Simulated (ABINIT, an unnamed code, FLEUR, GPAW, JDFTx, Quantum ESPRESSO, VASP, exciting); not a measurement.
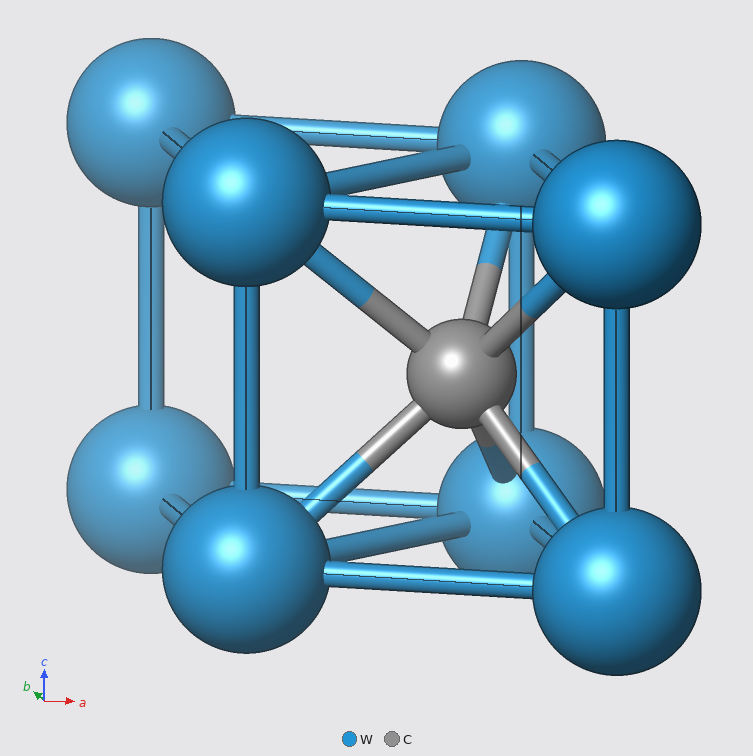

WC, tungsten carbide (WC) type, space group P-6m2 (No. 187), a = 2.907 Å, b = 2.907 Å, c = 2.837 Å, α = 90.00°, β = 90.00°, γ = 120.00° (10.38 Å³/atom). View slightly off an axis, drawn as a ball-and-stick model. The wireframe shows the conventional unit cell. The cell is a structure as deposited in the Crystallography Open Database.

The cell was scaled uniformly, at fixed shape and fractional positions, in eight programs or potential sets. Alike in all runs: functional PBE; k mesh 10 × 10 × 9 on the run's cell of 2 atoms; occupations fermi-dirac, width 0.05 eV; no spin polarisation; no spin-orbit coupling.

Energies from GPAW (PAW data 1.2.1):

```tsv
volume (Å³/atom)	E − E(lowest point) (meV/atom)
9.754	77.39
9.961	39.54
10.169	14.86
10.376	2.08
10.584	0.00
10.791	7.57
10.999	23.81
```

### What equilibrium volume and bulk modulus do these points give?

V0 = 10.52 Å³/atom, B0 = 389 GPa and B0′ = 4.3. V0 lies 1.4 % above the volume of the cell as given.

The same fit in all programs:

| program | V0 (Å³/atom) | B0 (GPa) | B0′ |
| --- | --- | --- | --- |
| GPAW (PAW data 1.2.1) | 10.52 | 389 | 4.3 |
| JDFTx (PseudoDojo 0.5 standard) | 10.53 | 387 | 4.3 |
| FLEUR (all-electron) | 10.53 | 386 | 4.2 |
| unnamed code (unnamed-code PAW soft_1) | 10.52 | 388 | 4.2 |
| exciting (all-electron) | 10.53 | 386 | 4.1 |
| VASP (PBE potentials, release 64 W_sv, C) | ? | ? | ? |
| ABINIT (JTH PAW PBE v2.0) | 10.55 | 390 | 4.2 |
| Quantum ESPRESSO (SSSP 1.3 efficiency) | 10.55 | 389 | 4.3 |

### Estimate the row of VASP (PBE potentials, release 64 W_sv, C).

V0 = 10.55 Å³/atom, B0 = 388 GPa and B0′ = 4.3. The other rows span 10.52 to 10.55 Å³/atom and 386 to 390 GPa.

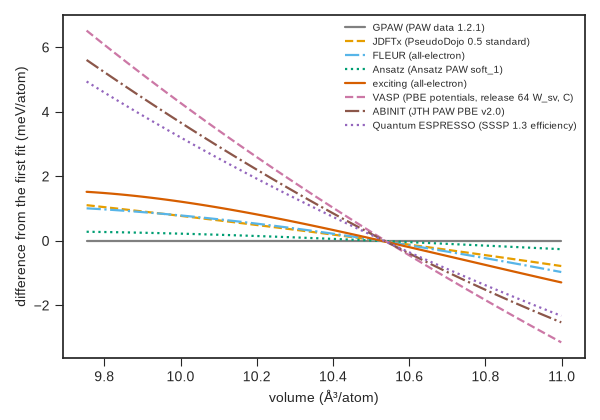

Each fitted curve, counted from its own minimum, less that of GPAW (PAW data 1.2.1). With one functional throughout, the spread comes from potentials, basis sets and numerical settings; B0′ is uncertain by a few tenths over so narrow a range.

Caveat: the cell was scaled at fixed shape and fractional positions, which overstates the stiffness of a crystal with free parameters, most of all of layers and chains; spin-orbit coupling is left out, which matters for W, if less for volumes and forces than for levels.

Wall-clock times with 2 atoms in the input, where recorded: PBE equation of state in the unnamed code, 10 s on one thread. The hosts were shared with other jobs. The unnamed code was a development build. The version of Quantum ESPRESSO was 7.5.
